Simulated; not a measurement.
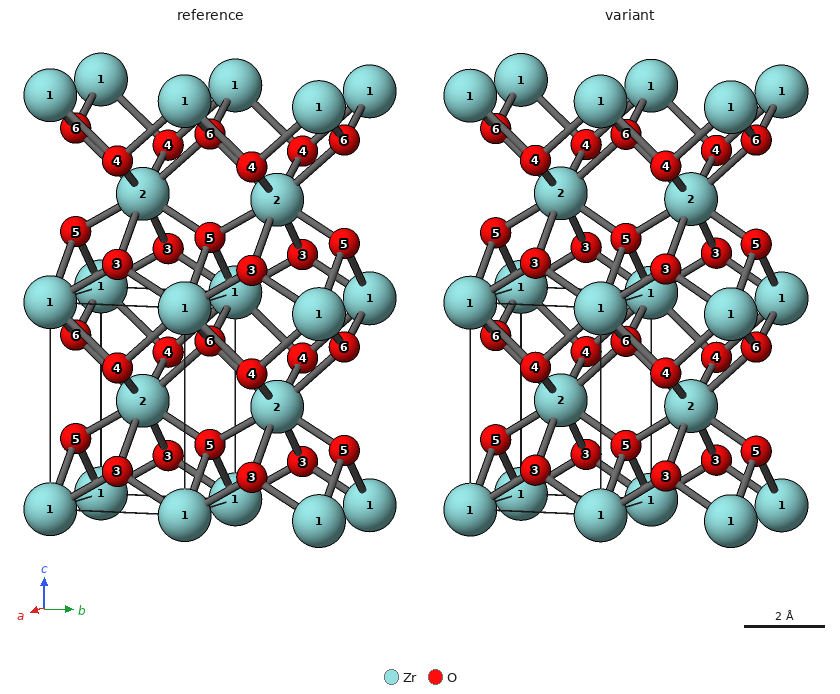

Left: solid ZrO$_{2}$ (built on the measured structure type) at its r2SCAN-relaxed geometry. Right: the same structure after one change, at the same scale. The picture is a ball-and-stick view of the cell of the calculation, repeated 1 × 2 × 2 with one cell outlined, seen slightly off an axis.

Computed with DFT, r2SCAN, plane waves, PAW. Settings: plane-wave cutoff 500 eV; k-point mesh 8 × 8 × 6; occupations fixed; no spin polarisation.

**Which change leads from the left to the right?**

The cell is strained by −3.0 % along b and none across it (volume −3.0 %). The atoms were relaxed with r2SCAN under that strain, and this is a single point on that geometry.

**How do the computed properties respond?**

Energy change: +12.9 meV per atom. The pressure goes from 0.0 to 7.4 GPa. The principal stresses (compression positive) are 12.5 GPa along b, 7.4 GPa along a, 2.4 GPa along c. The forces stay under 0.01 eV/Å. Some distances before and after: O–Zr 2.398 → 2.342 to 2.386 Å, O–Zr 2.074 → 2.048 to 2.075 Å. The space group (tolerance 0.01 Å) goes from P4_2/nmc (No. 137) to Pmmn (No. 59).

Run times: of two timed runs behind this (r2SCAN single point; inputs of 6 atoms), the shorter took 5.8 s of wall time and the longer 9 s, on 4 threads of Arm Neoverse V1. Launch command: `dft run input.yaml --threads 4 --pin off --max-ram 4608MiB --backend cpu --events-out ev --progress --plain --runs-dir out`. The hosts were shared, and the program was a development build.
